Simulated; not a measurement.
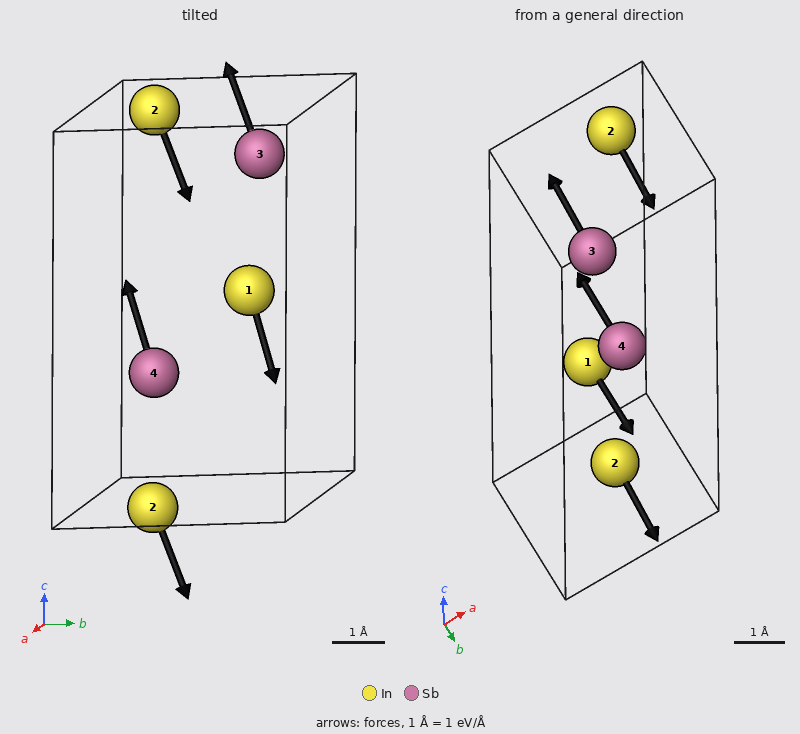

We look at a spheres-only model of the crystal slightly off an axis and from a general direction. The simulation cell is drawn as a box. The arrows are the computed forces on the atoms.

System: InSb. Calculation details: DFT PBE, scalar-relativistic, plane waves, PAW; 420 eV cutoff, 10×10×6 k-points, Gaussian smearing of 0.1 eV, no spin polarisation.

Question: Is this an equilibrium geometry?

Answer: No. The atoms still feel forces of up to about 1.5 eV/Å, far above a usual threshold of 0.01 to 0.03 eV/Å.

Question: On which atom is the force largest?

Answer: In1, In2, Sb3 and Sb4, about 1.5 eV/Å.

Question: How large is the mean force on each element?

Answer: Mean magnitudes: about In 1.5 eV/Å, Sb 1.5 eV/Å.

Origin of the cell: a structure listed in the Materials Project. The cell was then strained or its atoms displaced on purpose. It was the input of a calculation with the program.

Time and hardware: the PBE single point behind this (4 atoms in its input) took 49 s of wall time on one thread (processor not recorded). The program was a development build.
